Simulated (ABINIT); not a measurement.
# Mo2N: geometry relaxation (part 4 of 4)

Mo2N (R-3m, 3 atoms in the cell); Kohn-Sham DFT of a periodic cell, LDA, JTH PAW LDA v2.0, no spin polarisation (ABINIT 10.8.3); cutoff 707.5 eV, 8×8×8 k-mesh, fermi-dirac of 0.05 eV. The structure derives from a Materials Project entry.

Geometry of the input (Å; fractional positions):
```
1.4408  0.8318  5.0021
-1.4408  0.8318  5.0021
0.0000  -1.6637  5.0021
Mo 0.7571  0.7571  0.7571
Mo 0.2429  0.2429  0.2429
N  0.0000  0.0000  0.0000
```

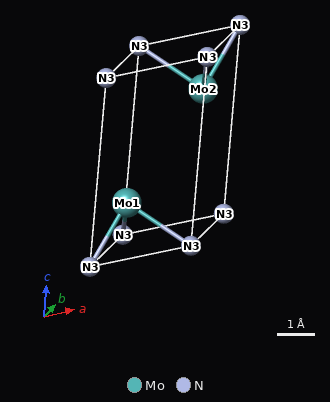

Fig. 1: The geometry at step 4 of the log (ball-and-stick view of the reduced cell, seen slightly off an axis; atoms are numbered from 1 in the order of the input).

**Log, continued**
```
--- !ResultsGS
iteration_state: {dtset: 1, itime: 8, icycle: 1, }
comment   : Summary of ground state results
lattice_vectors:
- [  2.6999991,   1.5588452,   9.2684541, ]
- [ -2.6999991,   1.5588452,   9.2684541, ]
- [  0.0000000,  -3.1176905,   9.2684541, ]
lattice_lengths: [   9.77876,    9.77876,    9.77876, ]
lattice_angles: [ 32.056,  32.056,  32.056, ] # degrees, (23, 13, 12)
lattice_volume:   2.3405891E+02
convergence: {deltae: -1.819E-12, res2:  4.812E-10, residm:  1.491E-05, diffor: null, }
etotal    :  -1.48193652E+02
entropy   :   0.00000000E+00
fermie    :   5.31315596E-01
cartesian_stress_tensor: # hartree/bohr^3
- [  7.21512906E-07,   0.00000000E+00,   0.00000000E+00, ]
- [  0.00000000E+00,   7.21525355E-07,   0.00000000E+00, ]
- [  0.00000000E+00,   0.00000000E+00,   1.12872108E-06, ]
pressure_GPa:  -2.5221E-02
xred      :
- [  7.5673E-01,   7.5673E-01,   7.5673E-01, Mo]
- [  2.4327E-01,   2.4327E-01,   2.4327E-01, Mo]
- [  0.0000E+00,   0.0000E+00,   0.0000E+00,  N]
cartesian_forces: # hartree/bohr
- [ -2.89744239E-21,  -2.94259196E-21,  -7.15321051E-06, ]
- [  2.89744239E-21,   2.94259196E-21,   7.15321051E-06, ]
- [ -0.00000000E+00,  -0.00000000E+00,  -0.00000000E+00, ]
force_length_stats: {min:   0.00000000E+00, max:   7.15321051E-06, mean:   4.76880701E-06, }
...

 Integrated electronic density in atomic spheres:
 ------------------------------------------------
 Atom  Sphere_radius  Integrated_density
    1        2.20740         11.34778802
    2        2.20740         11.34778802
    3        1.20497          2.58097628

---OUTPUT-----------------------------------------------------------------------

 Cartesian coordinates (xcart) [bohr]
  1.09346170600337E-16  1.22611231334126E-15  2.10412633044911E+01
  4.45161740525384E-18  3.03710911823181E-16  6.76409893659596E+00
  0.00000000000000E+00  0.00000000000000E+00  0.00000000000000E+00
 Reduced coordinates (xred)
  7.56734011305170E-01  7.56734011305170E-01  7.56734011305169E-01
  2.43265988694830E-01  2.43265988694830E-01  2.43265988694830E-01
  0.00000000000000E+00  0.00000000000000E+00  0.00000000000000E+00
 Cartesian forces (fcart) [Ha/bohr]; max,rms= 7.15321E-06 3.37206E-06 (free atoms)
 -2.89744238705938E-21 -2.94259195864884E-21 -7.15321051070895E-06
  2.89744238705938E-21  2.94259195864884E-21  7.15321051070895E-06
 -0.00000000000000E+00 -0.00000000000000E+00 -0.00000000000000E+00
 Gradient of E wrt nuclear positions in reduced coordinates (gred)
  6.62992031456714E-05  6.62992031456713E-05  6.62992031456713E-05
 -6.62992031456714E-05 -6.62992031456713E-05 -6.62992031456713E-05
  0.00000000000000E+00 -0.00000000000000E+00 -0.00000000000000E+00
 Scale of Primitive Cell (acell) [bohr]
  9.77876448287493E+00  9.77876448287493E+00  9.77876448274056E+00
 Real space primitive translations (rprimd) [bohr]
  2.69999913508684E+00  1.55884522717318E+00  9.26845408036237E+00
 -2.69999913508684E+00  1.55884522717318E+00  9.26845408036237E+00
  0.00000000000000E+00 -3.11769045434637E+00  9.26845408036236E+00
 Unitary Cell Volume (ucvol) [Bohr^3]=  2.34058908606401E+02
 Angles (23,13,12)= [degrees]
  3.20561583612919E+01  3.20561583612919E+01  3.20561583655157E+01
 Lengths [Bohr]
  9.77876448287492E+00  9.77876448287492E+00  9.77876448274056E+00
 Stress tensor in cartesian coordinates (strten) [Ha/bohr^3]
  7.21512906122490E-07  0.00000000000000E+00  0.00000000000000E+00
  0.00000000000000E+00  7.21525354699382E-07  0.00000000000000E+00
  0.00000000000000E+00  0.00000000000000E+00  1.12872107579931E-06
 Total energy (etotal) [Ha]= -1.48193652162874E+02

 Difference of energy with previous step (new-old):
           Absolute (Ha)=-6.00024E-06
           Relative     =-4.04892E-08

--- Iteration: ( 9/60) Internal Cycle: (1/1)
--------------------------------------------------------------------------------

---SELF-CONSISTENT-FIELD CONVERGENCE--------------------------------------------

--- !BeginCycle
iteration_state: {dtset: 1, itime: 9, icycle: 1, }
solver: {iscf: 17, nstep: 100, nline: 4, wfoptalg: 10, }
tolerances: {tolvrs: 1.00E-09, }
...

     iter   Etot(hartree)      deltaE(h)  residm     nres2
 ETOT  1  -148.19365222742    -1.482E+02 2.063E-02 1.477E-04
 ETOT  2  -148.19365217022     5.719E-08 2.030E-05 1.035E-05
 ETOT  3  -148.19365217147    -1.243E-09 5.407E-06 2.932E-06
 ETOT  4  -148.19365217092     5.446E-10 2.323E-05 4.976E-07
 ETOT  5  -148.19365217087     5.053E-11 6.172E-06 1.097E-08
 ETOT  6  -148.19365217088    -7.191E-12 2.617E-05 3.833E-10

 At SCF step    6       nres2   =  3.83E-10 < tolvrs=  1.00E-09 =>converged.

 Cartesian components of stress tensor (hartree/bohr^3)
  sigma(1 1)=  5.37729080E-09  sigma(3 2)=  0.00000000E+00
  sigma(2 2)=  5.38974081E-09  sigma(3 1)=  0.00000000E+00
  sigma(3 3)= -6.37959590E-08  sigma(2 1)=  0.00000000E+00

--- !ResultsGS
iteration_state: {dtset: 1, itime: 9, icycle: 1, }
comment   : Summary of ground state results
lattice_vectors:
- [  2.6999690,   1.5588278,   9.2680017, ]
- [ -2.6999690,   1.5588278,   9.2680017, ]
- [  0.0000000,  -3.1176556,   9.2680017, ]
lattice_lengths: [   9.77832,    9.77832,    9.77832, ]
lattice_angles: [ 32.057,  32.057,  32.057, ] # degrees, (23, 13, 12)
lattice_volume:   2.3404226E+02
convergence: {deltae: -7.191E-12, res2:  3.833E-10, residm:  2.617E-05, diffor: null, }
etotal    :  -1.48193652E+02
entropy   :   0.00000000E+00
fermie    :   5.31362014E-01
cartesian_stress_tensor: # hartree/bohr^3
- [  5.37729080E-09,   0.00000000E+00,   0.00000000E+00, ]
- [  0.00000000E+00,   5.38974081E-09,   0.00000000E+00, ]
- [  0.00000000E+00,   0.00000000E+00,  -6.37959590E-08, ]
pressure_GPa:   5.2005E-04
xred      :
- [  7.5673E-01,   7.5673E-01,   7.5673E-01, Mo]
- [  2.4327E-01,   2.4327E-01,   2.4327E-01, Mo]
- [ -2.6411E-23,   4.1746E-23,   2.5468E-22,  N]
cartesian_forces: # hartree/bohr
- [ -1.33703335E-21,   2.08109966E-21,   4.43895097E-06, ]
- [  1.33703335E-21,  -2.08109966E-21,  -4.43895097E-06, ]
- [ -0.00000000E+00,  -0.00000000E+00,  -0.00000000E+00, ]
force_length_stats: {min:   0.00000000E+00, max:   4.43895097E-06, mean:   2.95930064E-06, }
...

 Integrated electronic density in atomic spheres:
 ------------------------------------------------
 Atom  Sphere_radius  Integrated_density
    1        2.20740         11.34882471
    2        2.20740         11.34882471
    3        1.20497          2.58090769

---OUTPUT-----------------------------------------------------------------------

 Cartesian coordinates (xcart) [bohr]
 -3.66020333310354E-16  4.63143379680889E-15  2.10402213208501E+01
 -7.52959025022225E-17 -4.18734458695883E-15  6.76378385015630E+00
 -1.84022154510956E-22 -7.70089506580204E-22  2.50246392174264E-21
 Reduced coordinates (xred)
  7.56733470284006E-01  7.56733470284006E-01  7.56733470284005E-01
  2.43266529715994E-01  2.43266529715994E-01  2.43266529715995E-01
 -2.64112351122462E-23  4.17459016390311E-23  2.54676496219527E-22
 Cartesian forces (fcart) [Ha/bohr]; max,rms= 4.43895E-06 2.09254E-06 (free atoms)
 -1.33703334531050E-21  2.08109965547328E-21  4.43895096523973E-06
  1.33703334531050E-21 -2.08109965547328E-21 -4.43895096523973E-06
 -0.00000000000000E+00 -0.00000000000000E+00 -0.00000000000000E+00
 Gradient of E wrt nuclear positions in reduced coordinates (gred)
 -4.11402051971232E-05 -4.11402051971232E-05 -4.11402051971232E-05
  4.11402051971232E-05  4.11402051971232E-05  4.11402051971232E-05
  0.00000000000000E+00 -0.00000000000000E+00 -0.00000000000000E+00
 Scale of Primitive Cell (acell) [bohr]
  9.77832462926553E+00  9.77832462926553E+00  9.77832462913116E+00
 Real space primitive translations (rprimd) [bohr]
  2.69996897291182E+00  1.55882781303332E+00  9.26800172366881E+00
 -2.69996897291182E+00  1.55882781303332E+00  9.26800172366881E+00
  0.00000000000000E+00 -3.11765562606663E+00  9.26800172366881E+00
 Unitary Cell Volume (ucvol) [Bohr^3]=  2.34042255970349E+02
 Angles (23,13,12)= [degrees]
  3.20572713945960E+01  3.20572713945960E+01  3.20572713988199E+01
 Lengths [Bohr]
  9.77832462926553E+00  9.77832462926553E+00  9.77832462913116E+00
 Stress tensor in cartesian coordinates (strten) [Ha/bohr^3]
  5.37729080013483E-09  0.00000000000000E+00  0.00000000000000E+00
  0.00000000000000E+00  5.38974080643850E-09  0.00000000000000E+00
  0.00000000000000E+00  0.00000000000000E+00 -6.37959589738779E-08
 Total energy (etotal) [Ha]= -1.48193652170879E+02

 Difference of energy with previous step (new-old):
           Absolute (Ha)=-8.00551E-09
           Relative     =-5.40206E-11

 At Broyd/MD step   9, gradients are converged :
  max grad (force/stress) = 6.3796E-06 < tolmxf= 5.0000E-05 ha/bohr (free atoms)

================================================================================

 ----iterations are completed or convergence reached----

 Mean square residual over all n,k,spin=   19.327E-09; max=  26.165E-06
 reduced coordinates (array xred) for    3 atoms
       0.756733470284      0.756733470284      0.756733470284
       0.243266529716      0.243266529716      0.243266529716
      -0.000000000000      0.000000000000      0.000000000000
 rms dE/dt=  3.3591E-05; max dE/dt=  4.1140E-05; dE/dt below (all hartree)
    1      -0.000041140205     -0.000041140205     -0.000041140205
    2       0.000041140205      0.000041140205      0.000041140205
    3       0.000000000000      0.000000000000      0.000000000000

 cartesian coordinates (angstrom) at end:
    1     -0.00000000000000     0.00000000000000    11.13400562779587
    2     -0.00000000000000    -0.00000000000000     3.57924027054827
    3     -0.00000000000000    -0.00000000000000     0.00000000000000

 cartesian forces (hartree/bohr) at end:
    1     -0.00000000000000     0.00000000000000     0.00000443895097
    2      0.00000000000000    -0.00000000000000    -0.00000443895097
    3     -0.00000000000000    -0.00000000000000    -0.00000000000000
 frms,max,avg= 2.0925416E-06 4.4389510E-06   0.000E+00  0.000E+00  0.000E+00 h/b

 cartesian forces (eV/Angstrom) at end:
    1     -0.00000000000000     0.00000000000000     0.00022826003621
    2      0.00000000000000    -0.00000000000000    -0.00022826003621
    3     -0.00000000000000    -0.00000000000000    -0.00000000000000
 frms,max,avg= 1.0760281E-04 2.2826004E-04   0.000E+00  0.000E+00  0.000E+00 e/A
 length scales=  9.778324629266  9.778324629266  9.778324629131 bohr
              =  5.174466551108  5.174466551108  5.174466551037 angstroms
 Fermi (or HOMO) energy (hartree) =   0.53136   Average Vxc (hartree)=  -0.48907
 Eigenvalues (hartree) for nkpt=  65  k points:
 kpt#   1, nband= 21, wtk=  0.00195, kpt=  0.0000  0.0000  0.0000 (reduced coord)
  -1.72193   -1.71565   -0.79299   -0.75309   -0.75309   -0.75208   -0.74860   -0.74860
  -0.08777    0.23723    0.33250    0.33250    0.38636    0.46556    0.47336    0.47336
   0.51917    0.54884    0.54884    0.57018    0.57018
      occupation numbers for kpt#   1
   2.00000    2.00000    2.00000    2.00000    2.00000    2.00000    2.00000    2.00000
   2.00000    2.00000    2.00000    2.00000    2.00000    2.00000    2.00000    2.00000
   1.99738    0.00015    0.00015    0.00000    0.00000
 prteigrs : prtvol=0 or 1, do not print more k-points.

--- !EnergyTerms
iteration_state     : {dtset: 1, itime: 9, icycle: 1, }
comment             : Components of total free energy in Hartree
kinetic             :  2.53647295799075E+01
hartree             :  2.08152531767650E+01
xc                  : -1.04364719088274E+01
Ewald energy        : -1.32275112859231E+02
psp_core            :  8.08335941038722E+00
local_psp           : -7.74374733806053E+01
PAW spherical_terms :  1.76924352373623E+01
internal            : -1.48193280744241E+02
'-kT*entropy'       : -3.73890246250876E-04
total_energy        : -1.48193654634487E+02
total_energy_eV     : -4.03255477546254E+03
...

--- !EnergyTermsDC
iteration_state     : {dtset: 1, itime: 9, icycle: 1, }
comment             : '"Double-counting" decomposition of free energy'
band_energy         : -1.04491547080702E+01
Ewald energy        : -1.32275112859231E+02
psp_core            :  8.08335941038722E+00
xc_dc               : -1.79293302160138E+01
PAW spherical_terms :  4.37696009229442E+00
internal            : -1.48193278280633E+02
'-kT*entropy'       : -3.73890246250876E-04
total_energy_dc     : -1.48193652170879E+02
total_energy_dc_eV  : -4.03255470842435E+03
...

--- !EnergyTermsWithPAWCore
iteration_state     : {dtset: 1, itime: 9, icycle: 1, }
comment             : 'Components of total free energy, including PAW core contributions'
Total energy        : -8.14416886894226E+03
Total energy DC     : -8.14416886647865E+03
Total energy (eV)   : -2.21614124745282E+05
Total energy DC (eV): -2.21614124678244E+05
...

 rms coord change=  3.0623E-04   atom, delta coord (reduced):
     1       -0.000375049716     -0.000375049716     -0.000375049716
     2        0.000375049716      0.000375049716      0.000375049716
     3       -0.000000000000      0.000000000000      0.000000000000

 Cartesian components of stress tensor (hartree/bohr^3)
  sigma(1 1)=  5.37729080E-09  sigma(3 2)=  0.00000000E+00
  sigma(2 2)=  5.38974081E-09  sigma(3 1)=  0.00000000E+00
  sigma(3 3)= -6.37959590E-08  sigma(2 1)=  0.00000000E+00

-Cartesian components of stress tensor (GPa)         [Pressure=  5.2005E-04 GPa]
- sigma(1 1)=  1.58205357E-04  sigma(3 2)=  0.00000000E+00
- sigma(2 2)=  1.58571649E-04  sigma(3 1)=  0.00000000E+00
- sigma(3 3)= -1.87694191E-03  sigma(2 1)=  0.00000000E+00

== END DATASET(S) ==============================================================
================================================================================

 -outvars: echo values of variables after computation  --------
            acell      9.7783246293E+00  9.7783246293E+00  9.7783246291E+00 Bohr
           etotal     -1.4819365217E+02
            fcart     -1.3370333453E-21  2.0810996555E-21  4.4389509652E-06
                       1.3370333453E-21 -2.0810996555E-21 -4.4389509652E-06
                      -0.0000000000E+00 -0.0000000000E+00 -0.0000000000E+00
            rprim      2.7611774770E-01  1.5941665593E-01  9.4781080349E-01
                      -2.7611774770E-01  1.5941665593E-01  9.4781080349E-01
                       0.0000000000E+00 -3.1883331187E-01  9.4781080350E-01
           strten      5.3772908001E-09  5.3897408064E-09 -6.3795958974E-08
                       0.0000000000E+00  0.0000000000E+00  0.0000000000E+00
           xangst     -1.9368961898E-16  2.4508492174E-15  1.1134005628E+01
                      -3.9844875652E-17 -2.2158473281E-15  3.5792402705E+00
                      -9.7380330402E-23 -4.0751381696E-22  1.3242468776E-21
             xred      7.5673347028E-01  7.5673347028E-01  7.5673347028E-01
                       2.4326652972E-01  2.4326652972E-01  2.4326652972E-01
                      -2.6411235112E-23  4.1745901639E-23  2.5467649622E-22
 Calculation completed.
```

**Trajectory as extended XYZ (Å, eV, eV/Å), 9 frames, from step=0 to step=8**
```
3
Lattice="1.4408 0.8318 5.0021 -1.4408 0.8318 5.0021 0.0000 -1.6637 5.0021" Properties=species:S:1:pos:R:3:forces:R:3 step=0 energy=-4032.49827
Mo    0.0000    0.0000   11.3614    0.0000   0.0000  -0.3609
Mo    0.0000    0.0000    3.6449    0.0000   0.0000   0.3609
N     0.0000    0.0000    0.0000    0.0000   0.0000   0.0000
3
Lattice="1.4247 0.8226 4.9261 -1.4247 0.8226 4.9261 0.0000 -1.6452 4.9261" Properties=species:S:1:pos:R:3:forces:R:3 step=1 energy=-4032.49571
Mo    0.0000    0.0000   11.1434    0.0000   0.0000   1.3977
Mo    0.0000    0.0000    3.6348    0.0000   0.0000  -1.3977
N     0.0000    0.0000    0.0000    0.0000   0.0000   0.0000
3
Lattice="1.4348 0.8284 4.9731 -1.4348 0.8284 4.9731 0.0000 -1.6568 4.9731" Properties=species:S:1:pos:R:3:forces:R:3 step=2 energy=-4032.53314
Mo    0.0000    0.0000   11.2899    0.0000   0.0000  -0.1033
Mo    0.0000    0.0000    3.6295    0.0000   0.0000   0.1033
N     0.0000    0.0000    0.0000    0.0000   0.0000   0.0000
3
Lattice="1.4329 0.8273 4.9636 -1.4329 0.8273 4.9636 0.0000 -1.6546 4.9636" Properties=species:S:1:pos:R:3:forces:R:3 step=3 energy=-4032.54040
Mo    0.0000    0.0000   11.2682    0.0000   0.0000  -0.0755
Mo    0.0000    0.0000    3.6226    0.0000   0.0000   0.0755
N     0.0000    0.0000    0.0000    0.0000   0.0000   0.0000
3
Lattice="1.4258 0.8232 4.9184 -1.4258 0.8232 4.9184 0.0000 -1.6464 4.9184" Properties=species:S:1:pos:R:3:forces:R:3 step=4 energy=-4032.55404
Mo    0.0000    0.0000   11.1669    0.0000   0.0000  -0.0251
Mo    0.0000    0.0000    3.5883    0.0000   0.0000   0.0251
N     0.0000    0.0000    0.0000    0.0000   0.0000   0.0000
3
Lattice="1.4269 0.8238 4.9145 -1.4269 0.8238 4.9145 0.0000 -1.6477 4.9145" Properties=species:S:1:pos:R:3:forces:R:3 step=5 energy=-4032.55438
Mo    0.0000    0.0000   11.1560    0.0000   0.0000   0.0416
Mo    0.0000    0.0000    3.5875    0.0000   0.0000  -0.0416
N     0.0000    0.0000    0.0000    0.0000   0.0000   0.0000
3
Lattice="1.4277 0.8243 4.9109 -1.4277 0.8243 4.9109 0.0000 -1.6486 4.9109" Properties=species:S:1:pos:R:3:forces:R:3 step=6 energy=-4032.55454
Mo    0.0000    0.0000   11.1477    0.0000   0.0000   0.0462
Mo    0.0000    0.0000    3.5851    0.0000   0.0000  -0.0462
N     0.0000    0.0000    0.0000    0.0000   0.0000   0.0000
3
Lattice="1.4288 0.8249 4.9047 -1.4288 0.8249 4.9047 0.0000 -1.6498 4.9047" Properties=species:S:1:pos:R:3:forces:R:3 step=7 energy=-4032.55471
Mo    0.0000    0.0000   11.1346    0.0000   0.0000  -0.0004
Mo    0.0000    0.0000    3.5794    0.0000   0.0000   0.0004
N     0.0000    0.0000    0.0000    0.0000   0.0000   0.0000
3
Lattice="1.4288 0.8249 4.9044 -1.4288 0.8249 4.9044 0.0000 -1.6498 4.9044" Properties=species:S:1:pos:R:3:forces:R:3 step=8 energy=-4032.55471
Mo    0.0000    0.0000   11.1340    0.0000   0.0000   0.0002
Mo    0.0000    0.0000    3.5792    0.0000   0.0000  -0.0002
N     0.0000    0.0000    0.0000    0.0000   0.0000   0.0000
```

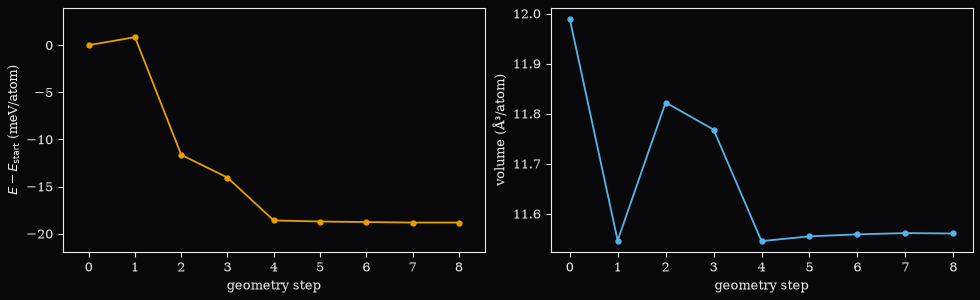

Fig. 2: Progress of the relaxation, step by step (steps are counted from 0).

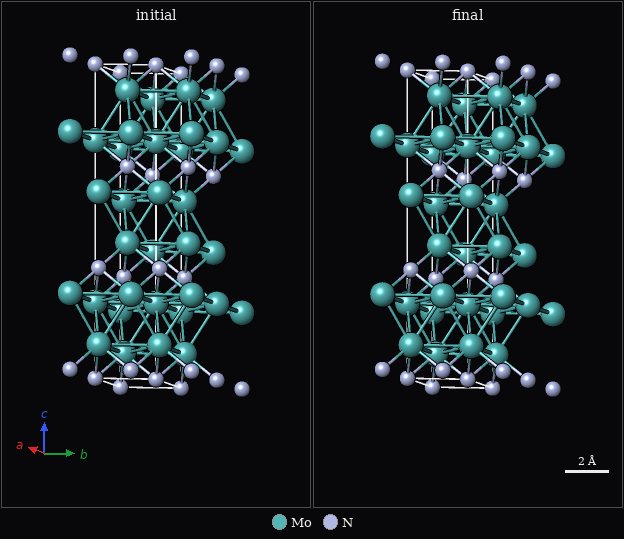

Fig. 3: Before (left) and after (right) the relaxation, at one scale (ball-and-stick view of the cell 3 times as large as that of the calculation, set on its symmetry axes, repeated 2 × 2 × 1, seen at an oblique angle). After 8 geometry steps the energy has fallen by 18.8 meV per atom. The largest force component goes from 0.36 to 0.00023 eV/Å. The largest moves relative to the cell, 0.006 Å, are those of Mo1 and Mo2. N stays in place. Cell: a = b 2.882 → 2.858 Å (−0.8 %), c 15.006 → 14.713 Å (−2.0 %). Volume −3.6 %. Among the contacts that change: Mo1–Mo2 2.829 → 2.793 Å, Mo1–N3 2.147 → 2.116 Å, Mo1–Mo1 2.882 → 2.858 Å. The space group stays R-3m (No. 166). (Atoms are counted from 1 in the order of the input.)

**Key numbers**

| quantity | value |
| --- | --- |
| outcome | converged |
| space group (tolerance 0.01 Å) | R-3m (166) |
| electrons treated | 33 |
| free energy | −4032.5547 eV |
| Fermi energy | 14.459 eV |
| gap on the k-point mesh | none (metallic) |
| pressure | 0.00 GPa |
| final volume | 34.68 Å³ |
| largest force (length of the vector) at the end | under 0.001 eV/Å |
| final cell | a = 5.174 Å, b = 5.174 Å, c = 5.174 Å, α = 32.06°, β = 32.06°, γ = 32.06° |
| hardware | 1 thread of Arm Neoverse V2, 24 GiB of memory available, shared host |
| wall time | 21 min |
| peak memory | 0.29 GiB |

**Notes**

The cell holds an odd number of electrons but the run has no spin polarisation.
